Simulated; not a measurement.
**TiOs: 5 runs along one coordinate**

System: TiOs (Amm2, 2 atoms in the cell).
Method: DFT PBEsol, scalar-relativistic, plane waves, PAW, no spin polarisation.

The 5 runs differ only in the geometry, by a shift of atoms along one path in a fixed cell. The shift s is measured from run 3: Os2 moves along the Cartesian direction (0.71, −0.71, 0.00). The structure derives from an entry of the Crystallography Open Database.

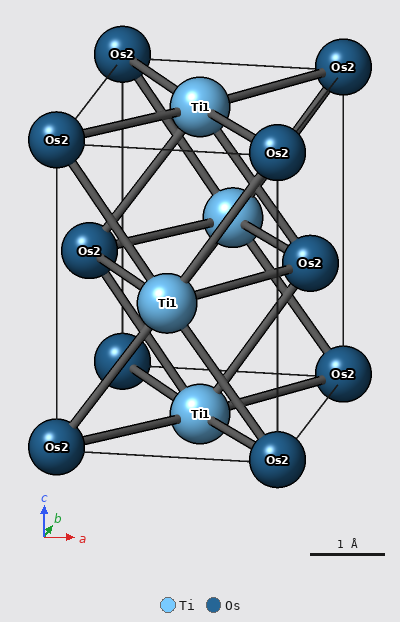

Figure 1. The structure of run 3 (ball-and-stick view of the cell 2 times as large as that of the calculation, set on its symmetry axes, seen slightly off an axis; atoms are numbered from 1 in the order of the input).

### Input of run 3
```yaml
crystal:
  lattice:
    - [3.08, 0.0, 0.0]
    - [0.0, 3.08, 0.0]
    - [0.0, 0.0, 3.08]
  atoms:
    - { symbol: Ti, position: [0.5, 0.5, 0.5] }
    - { symbol: Os, position: [0.0114790062, -0.0114790062, 0.0] }
basis:
  ecutwfc: 420
kpoints:
  mp_grid: { grid: [16, 16, 16] }
hamiltonian:
  xc: pbesol
scf:
  occupations: { method: gaussian, width: 0.15 }
output:
  forces: true
  stress: true
  eigenvalues: true
```

Lattice vectors (Å) and fractional positions of run 3:
```
   3.080000    0.000000    0.000000
   0.000000    3.080000    0.000000
   0.000000    0.000000    3.080000
Ti  0.500000  0.500000  0.500000
Os  0.011479 -0.011479  0.000000
```

Run 2 differs from it as follows:
```diff
-    - { symbol: Os, position: [0.0114790062, -0.0114790062, 0.0] }
+    - { symbol: Os, position: [-0.0229580124, 0.0229580124, 0.0] }
```

### Results, with one run withheld

| run | shift s of Os2 (Å) | free energy per atom, from the lowest run given (meV) | pressure (GPa) | force along the path (eV/Å) |
| --- | --- | --- | --- | --- |
| 1 | −0.2500 | 68.21 | −1.11 | 1.490 |
| 2 | −0.1500 | ? | ? | ? |
| 3 | 0.0000 | 0.00 | −4.35 | −0.353 |
| 4 | 0.1000 | 35.93 | −2.62 | −1.095 |
| 5 | 0.1250 | 50.84 | −1.92 | −1.291 |

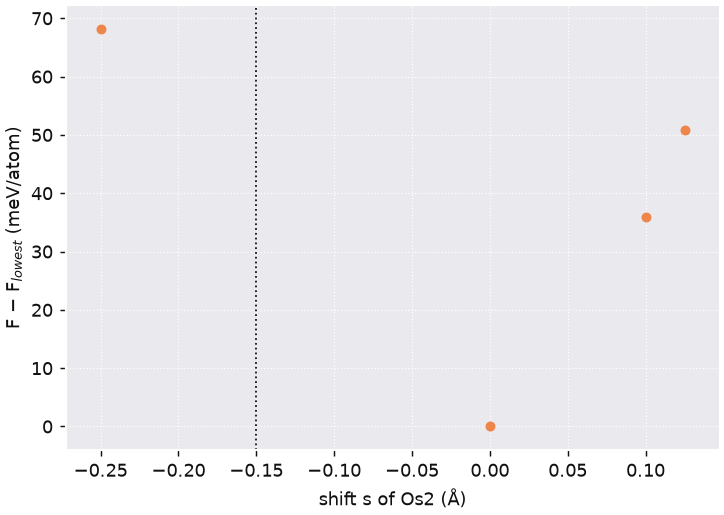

Figure 2. Free energy per atom of the runs given; the dotted line marks run 2.

Fit the runs given and predict run 2.

A quadratic polynomial in the coordinate, fitted to the 4 runs given, misses them by at most 0.13 meV per atom. With x = s + 0.0062, it reads F = −1.0815 + 157.37 x + 1811.3 x² (meV per atom). At run 2 it gives 13.74 meV per atom, and the run itself gives 13.33. The slope of the fit gives a force −dF/ds of 0.727 eV/Å along the path (summed over the atoms that move), and the printed forces give 0.716 eV/Å. The fit has its minimum at s = −0.0496 Å.

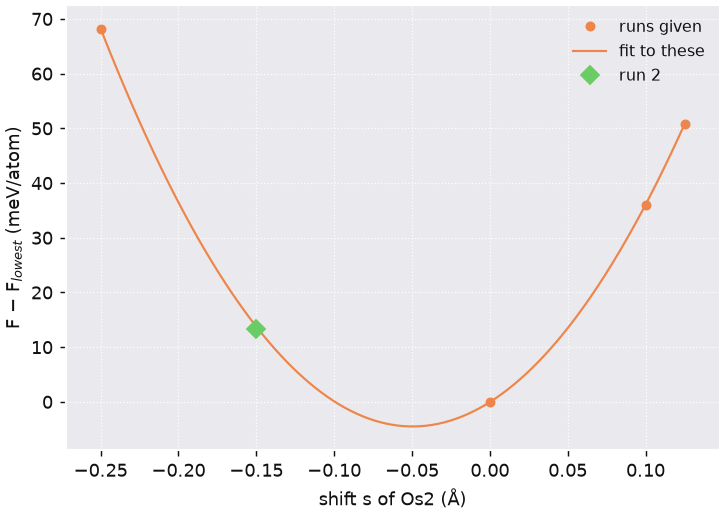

Figure 3. The fit and the withheld run.

### Output, shortened to warnings, some set-up lines, iterations and results (run 2)
```
Basis set: ecut = 420 eV, 587 PW (Γ), exchange–correlation on 48×48×48 points (8 copies of the dense FFT grid, shifted against one another)
Symmetry: 4 space group operations
k-points: 657 of 4096 (time reversal used)
Initial density: superposition of atomic densities (neutral atoms: chi_scale 0, normalization atom), corrected by the library's trained network
[...]
SCF iter   1: F=—  HF=-13726.327538 eV  |F-HF|=—  |Δ(HF+E_count)|=         —  Δρ=6.92e-3  dr2=1.51e-2  ethr=1.77e-3  ⟨swp⟩=4.2  Hψ=44718  notcnv=0
SCF iter   2: F=—  HF=-13726.326340 eV  |F-HF|=—  |Δ(HF+E_count)|=   1.20e-3  Δρ=4.03e-3  dr2=6.01e-3  ethr=5.38e-5  ⟨swp⟩=1.0  Hψ=17082  notcnv=0
SCF iter   3: F=—  HF=-13726.325613 eV  |F-HF|=—  |Δ(HF+E_count)|=   7.27e-4  Δρ=4.62e-4  dr2=5.85e-5  ethr=2.15e-5  ⟨swp⟩=2.0  Hψ=13483  notcnv=0
SCF iter   4: F=—  HF=-13726.325610 eV  |F-HF|=—  |Δ(HF+E_count)|=   3.05e-6  Δρ=1.17e-4  dr2=2.73e-6  ethr=2.09e-7  ⟨swp⟩=2.0  Hψ=20379  notcnv=0
SCF iter   5: F=—  HF=-13726.325610 eV  |F-HF|=—  |Δ(HF+E_count)|=   4.36e-7  Δρ=2.82e-5  dr2=1.43e-7  ethr=9.73e-9  ⟨swp⟩=2.0  Hψ=17750  notcnv=0
SCF iter   6: F=-13726.325610 eV  HF=-13726.325610 eV  |F-HF|=1.21e-8  |Δ(HF+E_count)|=   1.03e-8  Δρ=6.18e-6  dr2=1.60e-8  ethr=3.57e-10  ⟨swp⟩=5.0  Hψ=47044  notcnv=0
SCF 1 converged in 6 iterations: F = -13726.325610 eV  dr2 = 1.60e-8
SCF converged after 6 iterations
Free energy (F): -13726.325610 eV
Harris-Foulkes:  -13726.325610 eV  (|F-HF|=1.21e-8)
Internal energy: -13726.320715 eV  (E = F + TS)
E sigma→0 (E₀):  -13726.323162 eV
Entropy (-TS):   -0.004894 eV (-2.447 meV/atom)
Fermi energy:    20.207500 eV
--- Per-component energies (eV) ---
  E_band       = -227.909511
  E_kinetic    = 836.350538
  E_local      = -1587.410109  (includes V_loc(G=0)·N_el)
  E_nonlocal   = 8.613240
  E_hartree    = 651.492259
  E_xc         = -363.165597
  E_vxc        = -406.909105  (∫ρ·V_xc dr)
  E_paw        = -9901.729682  (= ΣΔE_a)
  E_vpaw       = -381.536688  (= ΣTr[D̂ρ^β])
  E_aug_tail   = 0.000040  (compensation charges beyond the density's cutoff)
  E_ewald      = -3370.858721
  E_core_change = 0.387317  (= ΣΔE_core)
  E_smearing   = -0.004894  (= −TS)
  E_closure    = 0.000000  (closes the sum)
  Σ components = -13726.325610   (vs F -13726.325610, Δ=0.00e0)
--- Forces (eV/Å), atoms counted from 1 ---
  atom   1  Ti    -0.50606523     0.50606523     0.00000000
  atom   2  Os     0.50613192    -0.50613192     0.00000000
  max |Σ_I F_I| component: 6.67e-5 eV/Å
--- Stress (GPa, compression-positive) ---
       -3.765674      -0.401959       0.000000
       -0.401959      -3.765674       0.000000
        0.000000       0.000000      -3.576441
  P = ⅓ Tr σ = -3.7026 GPa (-37.026 kbar)
```

Notes: Spin–orbit coupling is left out, which matters for Os.

Run times: 5 timed runs behind this (PBEsol single point; inputs of 2 atoms) took 9.3 to 10 s of wall time each (median 9.9 s), on one thread (processor not recorded). The program was a development build.
